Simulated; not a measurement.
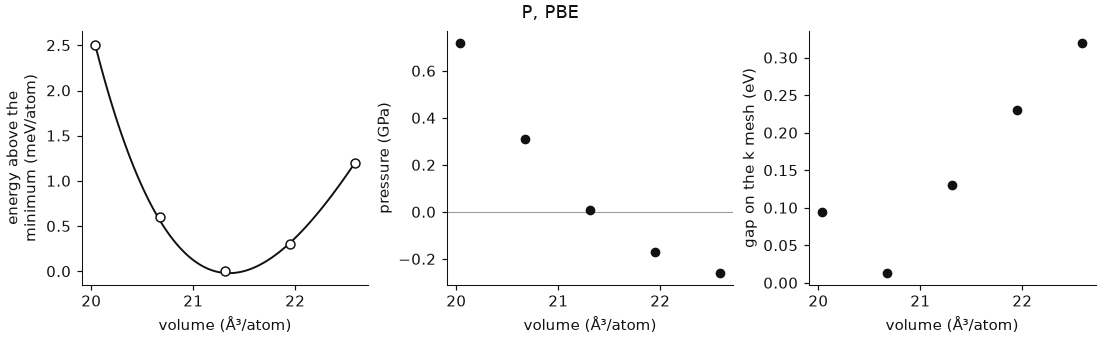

The picture above shows the energy above the minimum, pressure and gap on the k mesh against volume for P, space group Cmce (No. 64).

Cell as given: a = 5.881 Å, b = 5.881 Å, c = 4.564 Å, α = 90.00°, β = 90.00°, γ = 147.31°; 4 atoms.

How it was computed, with an electronic-structure code: third-order Birch-Murnaghan fit to density functional energies at scaled volumes of the given relaxed cell, shape and atoms relaxed at each volume (as far as symmetry leaves them free); energies count from the fitted minimum; plane waves with PAW datasets, Γ-centred k mesh. Level: PBE, no spin polarisation.

```json
{"setting": "wave cutoff", "value": "420 eV"}
{"setting": "k mesh", "value": "12×12×8"}
{"setting": "occupations", "value": "Gaussian"}
{"setting": "smearing width", "value": "0.01 eV"}
```

The numbers behind the figure:

```json
{"volume (Å³/atom)": "20.033", "energy above the minimum (meV/atom)": "2.5", "pressure (GPa)": "0.72", "gap on the k mesh (eV)": "0.095"}
{"volume (Å³/atom)": "20.672", "energy above the minimum (meV/atom)": "0.6", "pressure (GPa)": "0.31", "gap on the k mesh (eV)": "0.013"}
{"volume (Å³/atom)": "21.311", "energy above the minimum (meV/atom)": "0.0", "pressure (GPa)": "0.01", "gap on the k mesh (eV)": "0.131"}
{"volume (Å³/atom)": "21.951", "energy above the minimum (meV/atom)": "0.3", "pressure (GPa)": "-0.17", "gap on the k mesh (eV)": "0.231"}
{"volume (Å³/atom)": "22.590", "energy above the minimum (meV/atom)": "1.2", "pressure (GPa)": "-0.26", "gap on the k mesh (eV)": "0.320"}
```

Keep in mind: a crossing between the sampled k points may be missed; the gap is small or closes, and spin-orbit coupling could change it; pressure derivative unusual; weakly bound, no dispersion correction.

Wall times with 4 atoms in the input, where recorded: PBE cell relaxation, 28 s; PBE fixed-volume relaxation (4 runs), 66 to 83 s each. They ran on one thread of Intel Xeon Platinum 8488C (Sapphire Rapids). Launch command: `dft run input.yaml --threads 1 --pin off --max-ram 2560MiB --backend cpu --events-out ev --progress --plain --runs-dir out`. This isn't a like-for-like benchmark. The hosts were shared with other jobs. The program was a development build.
